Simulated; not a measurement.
# MoS₂: a changed input and its effect

System: MoS₂ (P1, 9 atoms in the cell).
Method of run 1: DFT, PBE, dispersion d3bj, plane waves, PAW, PAW set soft_1, Ueff = 5 eV on Mo d, no spin polarisation.

The structure derives from an entry of the Crystallography Open Database. Text and figures count atoms from 1; the logs count them from 0 in places.

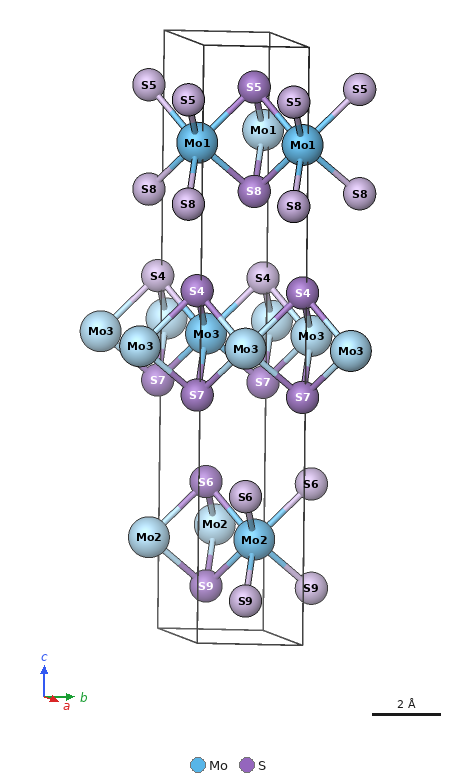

Fig. 1: The structure as given in the input (ball-and-stick view of the cell of the calculation, set on other vectors, seen slightly off an axis; neighbours outside the cell are drawn fainter; atoms are numbered from 1 in the order of the input). An atom can appear more than once, as a periodic image. Near neighbours in the periodic cell (some may lie outside the picture): Mo has 6 S at 2.40 Å; S has 3 Mo at 2.40 Å.

Input file, run 1:
```yaml
crystal:
  lattice:
    - [-1.5765748091, -2.7307076713, 0.0]
    - [1.5765748091, -2.7307076713, 0.0]
    - [-0.5255249364, 0.0, 17.9936700547]
  atoms:
    - { symbol: Mo, position: [0.8611054641, 1.1388945359, 0.8333672156] }
    - { symbol: Mo, position: [0.3055499085, 0.3611167582, 0.1667005489] }
    - { symbol: Mo, position: [0.5833276863, 0.750005647, 0.5000338822] }
    - { symbol: S, position: [0.902185526, 1.097814474, 0.5868868442] }
    - { symbol: S, position: [0.1799633038, 0.4867033629, 0.9202201775] }
    - { symbol: S, position: [0.6244077482, 0.7089255851, 0.2535535108] }
    - { symbol: S, position: [0.9311506766, 1.0688493234, 0.4130959402] }
    - { symbol: S, position: [0.2089284544, 0.4577382123, 0.7464292735] }
    - { symbol: S, position: [0.6533728989, 0.6799604345, 0.0797626069] }
kpoints:
  mp_grid: { grid: [10, 10, 2] }
hamiltonian:
  xc: pbe
  pseudopotentials: { kind: paw, paw: { folder: soft_1 } }
  dispersion: d3bj
  hubbard: { sites: [{ species: Mo, l: d, u_eff: 5.0 }], double_counting: fll }
scf:
  occupations: { method: gaussian, width: 0.05 }
output:
  forces: true
  eigenvalues: true
  stress: true
```

Launched with:
```bash
dft run input.yaml --threads 2 --pin off --max-ram 4096MiB --backend cpu --events-out ev --progress --plain --runs-dir out
```

Hardware: 2 threads of Arm Neoverse N1, 98 GiB of memory available, shared host.

Output, shortened to warnings, some set-up lines, iterations and results (run 1):
```
Basis set: ecut = 420 eV, 2995 PW (Γ), exchange–correlation on 48×48×250 points (8 copies of the dense FFT grid, shifted against one another)
Symmetry: 1 space group operations
k-points: 104 of 200 (time reversal used)
Initial density: superposition of atomic densities (chi_scale 0.1, normalization cell, long waves of neutral atoms under a Hubbard term (reshape's long-wave potential 0.06 eV rms, cloud 2.59 Å wide))
[...]
SCF iter   1: F=—  HF=-20275.694538 eV  |F-HF|=—  |Δ(HF+E_count)|=         —  Δρ=6.24e-2  dr2=7.44e0  ethr=3.10e-3  ⟨swp⟩=10.2  Hψ=24570  notcnv=0
SCF iter   2: F=—  HF=-20274.055393 eV  |F-HF|=—  |Δ(HF+E_count)|=    1.64e0  Δρ=2.65e-2  dr2=2.32e0  ethr=3.10e-3  ⟨swp⟩=3.0  Hψ=10766  notcnv=0  defer=299
SCF iter   3: F=—  HF=-20273.754954 eV  |F-HF|=—  |Δ(HF+E_count)|=   3.00e-1  Δρ=1.42e-2  dr2=4.93e-1  ethr=2.97e-3  ⟨swp⟩=2.5  Hψ=7062  notcnv=0  defer=299
SCF iter   4: F=—  HF=-20273.674948 eV  |F-HF|=—  |Δ(HF+E_count)|=   8.00e-2  Δρ=2.92e-3  dr2=1.57e-2  ethr=6.32e-4  ⟨swp⟩=3.1  Hψ=8057  notcnv=0  defer=300
SCF iter   5: F=—  HF=-20273.681689 eV  |F-HF|=—  |Δ(HF+E_count)|=   6.74e-3  Δρ=9.22e-4  dr2=1.68e-3  ethr=2.01e-5  ⟨swp⟩=2.1  Hψ=7669  notcnv=0  defer=294
SCF iter   6: F=—  HF=-20273.682604 eV  |F-HF|=—  |Δ(HF+E_count)|=   9.15e-4  Δρ=4.21e-4  dr2=4.28e-4  ethr=2.15e-6  ⟨swp⟩=2.0  Hψ=8739  notcnv=0  defer=294
SCF iter   7: F=—  HF=-20273.682579 eV  |F-HF|=—  |Δ(HF+E_count)|=   2.56e-5  Δρ=1.22e-4  dr2=4.57e-5  ethr=5.49e-7  ⟨swp⟩=2.0  Hψ=6732  notcnv=0  defer=294
SCF iter   8: F=—  HF=-20273.682343 eV  |F-HF|=—  |Δ(HF+E_count)|=   2.36e-4  Δρ=4.20e-5  dr2=5.60e-6  ethr=5.86e-8  ⟨swp⟩=2.0  Hψ=8336  notcnv=0  defer=294
SCF iter   9: F=—  HF=-20273.682345 eV  |F-HF|=—  |Δ(HF+E_count)|=   2.18e-6  Δρ=1.09e-5  dr2=5.14e-7  ethr=7.18e-9  ⟨swp⟩=2.0  Hψ=6878  notcnv=0  defer=294
SCF iter  10: F=—  HF=-20273.682346 eV  |F-HF|=—  |Δ(HF+E_count)|=   3.13e-7  Δρ=5.18e-6  dr2=1.09e-7  ethr=1.28e-10  ⟨swp⟩=13.3  Hψ=24312  notcnv=0
SCF iter  11: F=-20273.682346 eV  HF=-20273.682346 eV  |F-HF|=1.06e-9  |Δ(HF+E_count)|=   2.90e-8  Δρ=1.65e-6  dr2=5.90e-9  ethr=1.28e-10  ⟨swp⟩=5.0  Hψ=17388  notcnv=0
SCF 1 converged in 11 iterations: F = -20273.682346 eV  dr2 = 5.90e-9
SCF converged after 11 iterations
Free energy (F): -20273.682346 eV
Harris-Foulkes:  -20273.682346 eV  (|F-HF|=1.06e-9)
Internal energy: -20273.682346 eV  (E = F + TS)
E sigma→0 (E₀):  -20273.682346 eV
Fermi energy:    11.800218 eV
--- Per-component energies (eV) ---
  E_band       = -423.989207
  E_kinetic    = 1906.764656
  E_local      = -5545.513602  (includes V_loc(G=0)·N_el)
  E_nonlocal   = 651.443269
  E_hartree    = 2130.386857
  E_xc         = -1064.897604
  E_vxc        = -1159.367685  (∫ρ·V_xc dr)
  E_hubbard    = 18.450090  (on-site DFT+U / exact-exchange correction)
  E_vhub       = -2.123286  (the Hubbard potential's part of the band-sum identity)
  E_paw        = -13286.160273  (= ΣΔE_a)
  E_vpaw       = -535.969110  (= ΣTr[D̂ρ^β])
  E_aug_tail   = 0.000133  (compensation charges beyond the density's cutoff)
  E_ewald      = -5080.194149
  E_disp       = -3.961723  (pairwise vdW)
  E_smearing   = -0.000000  (= −TS)
  E_closure    = 0.000000  (closes the sum)
  Σ components = -20273.682346   (vs F -20273.682346, Δ=0.00e0)
--- Forces (eV/Å), atoms counted from 1 ---
  atom   1  Mo    -0.00461960    -0.00823130    -0.00862720
  atom   2  Mo     0.02188308     0.00593643     0.00586018
  atom   3  Mo     0.00005444     0.00002144     0.00405427
  atom   4  S     -0.00008353     0.00004797    -0.01823029
  atom   5  S     -0.08544949    -0.05184369    -0.08054761
  atom   6  S     -0.00879247     0.00104253    -0.01409352
  atom   7  S      0.00003124    -0.00001742     0.01412012
  atom   8  S     -0.00741744     0.00173453     0.01452448
  atom   9  S      0.08438593     0.05131080     0.08293828
  max |Σ_I F_I| component: 7.82e-6 eV/Å
--- Stress (GPa, compression-positive) ---
        0.196286       0.136364       0.328071
        0.136364       0.237787       0.193176
        0.328071       0.193176       0.002504
  P = ⅓ Tr σ = 0.1455 GPa (1.455 kbar)
Occupation matrices written to [file]
```

The input of run 2 differs as follows (lines with − go, lines with + come):
```diff
+basis:
+  ecutwfc: 420
-  hubbard: { sites: [{ species: Mo, l: d, u_eff: 5.0 }], double_counting: fll }
```

What does this change do to the results?

The total energies belong to different models, so their difference says nothing on which is more stable or more accurate. The gap on the mesh goes from 0.91 to 0.77 eV. The SCF takes 8 iterations against 11.

Output, shortened to warnings, some set-up lines, iterations and results (run 2):
```
Basis set: ecut = 420 eV, 2995 PW (Γ), exchange–correlation on 48×48×250 points (8 copies of the dense FFT grid, shifted against one another)
Symmetry: 1 space group operations
k-points: 104 of 200 (time reversal used)
Initial density: superposition of atomic densities (chi_scale 0.1, normalization cell, long waves kept (reshape's long-wave potential 0.06 eV rms))
[...]
SCF iter   1: F=—  HF=-20294.485580 eV  |F-HF|=—  |Δ(HF+E_count)|=         —  Δρ=6.15e-2  dr2=7.37e0  ethr=3.10e-3  ⟨swp⟩=10.2  Hψ=24625  notcnv=0
SCF iter   2: F=—  HF=-20292.768486 eV  |F-HF|=—  |Δ(HF+E_count)|=    1.72e0  Δρ=3.18e-2  dr2=1.93e0  ethr=3.10e-3  ⟨swp⟩=2.3  Hψ=8754  notcnv=0  defer=294
SCF iter   3: F=—  HF=-20292.227173 eV  |F-HF|=—  |Δ(HF+E_count)|=   5.41e-1  Δρ=5.58e-3  dr2=6.45e-2  ethr=2.48e-3  ⟨swp⟩=2.5  Hψ=7953  notcnv=0  defer=294
SCF iter   4: F=—  HF=-20292.226169 eV  |F-HF|=—  |Δ(HF+E_count)|=   1.00e-3  Δρ=1.44e-3  dr2=4.97e-3  ethr=8.27e-5  ⟨swp⟩=2.1  Hψ=7852  notcnv=0  defer=291
SCF iter   5: F=—  HF=-20292.228355 eV  |F-HF|=—  |Δ(HF+E_count)|=   2.19e-3  Δρ=6.31e-4  dr2=8.35e-4  ethr=6.37e-6  ⟨swp⟩=2.5  Hψ=9629  notcnv=0  defer=291
SCF iter   6: F=—  HF=-20292.228414 eV  |F-HF|=—  |Δ(HF+E_count)|=   5.84e-5  Δρ=8.20e-5  dr2=1.38e-5  ethr=1.07e-6  ⟨swp⟩=2.6  Hψ=8808  notcnv=0  defer=291
SCF iter   7: F=—  HF=-20292.228204 eV  |F-HF|=—  |Δ(HF+E_count)|=   2.09e-4  Δρ=2.39e-5  dr2=1.03e-6  ethr=1.77e-8  ⟨swp⟩=2.1  Hψ=7783  notcnv=0  defer=291
SCF iter   8: F=-20292.228207 eV  HF=-20292.228207 eV  |F-HF|=4.01e-8  |Δ(HF+E_count)|=   2.75e-6  Δρ=4.48e-6  dr2=3.35e-8  ethr=1.28e-10  ⟨swp⟩=14.0  Hψ=26691  notcnv=0
SCF 1 converged in 8 iterations: F = -20292.228207 eV  dr2 = 3.35e-8
SCF converged after 8 iterations
Free energy (F): -20292.228207 eV
Harris-Foulkes:  -20292.228207 eV  (|F-HF|=4.01e-8)
Internal energy: -20292.228207 eV  (E = F + TS)
E sigma→0 (E₀):  -20292.228207 eV
Fermi energy:    12.023102 eV
--- Per-component energies (eV) ---
  E_band       = -423.239627
  E_kinetic    = 1906.336808
  E_local      = -5543.620909  (includes V_loc(G=0)·N_el)
  E_nonlocal   = 651.011352
  E_hartree    = 2129.077642
  E_xc         = -1064.865952
  E_vxc        = -1159.331246  (∫ρ·V_xc dr)
  E_paw        = -13286.011409  (= ΣΔE_a)
  E_vpaw       = -535.789129  (= ΣTr[D̂ρ^β])
  E_aug_tail   = 0.000132  (compensation charges beyond the density's cutoff)
  E_ewald      = -5080.194149
  E_disp       = -3.961723  (pairwise vdW)
  E_smearing   = -0.000000  (= −TS)
  E_closure    = 0.000000  (closes the sum)
  Σ components = -20292.228207   (vs F -20292.228207, Δ=0.00e0)
--- Forces (eV/Å), atoms counted from 1 ---
  atom   1  Mo    -0.01236935    -0.00826134    -0.01224114
  atom   2  Mo     0.01804136     0.00782128     0.00411893
  atom   3  Mo     0.00009522     0.00001388     0.00120296
  atom   4  S     -0.00006666     0.00004572    -0.00087859
  atom   5  S     -0.07999069    -0.05099605    -0.06257878
  atom   6  S     -0.00594512     0.00050701     0.00258089
  atom   7  S     -0.00002516    -0.00000467    -0.00036393
  atom   8  S     -0.00435816     0.00126619     0.00044811
  atom   9  S      0.08462203     0.04960687     0.06773538
  max |Σ_I F_I| component: 2.38e-5 eV/Å
--- Stress (GPa, compression-positive) ---
       -0.000934       0.143775       0.331072
        0.143775       0.043177       0.195218
        0.331072       0.195217       0.253220
  P = ⅓ Tr σ = 0.0985 GPa (0.985 kbar)
```

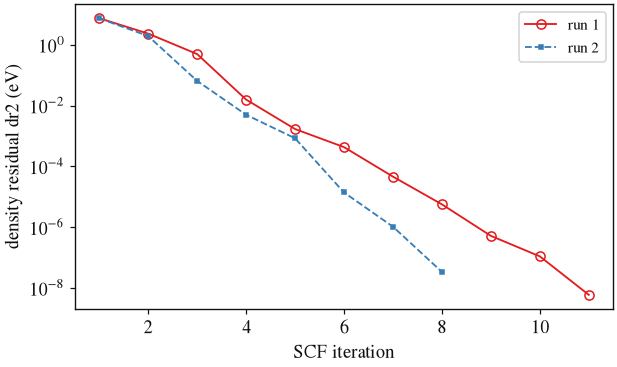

Fig. 2: Convergence of the two runs: density residual dr2 against the SCF iteration. Run 1 takes 11 iterations in all, and run 2 takes 8.

The two runs side by side:

| quantity | run 1 | run 2 |
| --- | --- | --- |
| outcome | converged | converged |
| free energy per atom (eV) | −2252.6314 | −2254.6920 |
| gap on the mesh (eV) | 0.91 | 0.77 |
| pressure (GPa) | 0.15 | 0.10 |
| largest force (eV/Å) | 0.129 | 0.119 |
| SCF iterations | 11 | 8 |
| irreducible k-points | 104 | 104 |
| plane waves at Γ | 2995 | 2995 |
| wall time (shared host) | 83 s | 60 s |
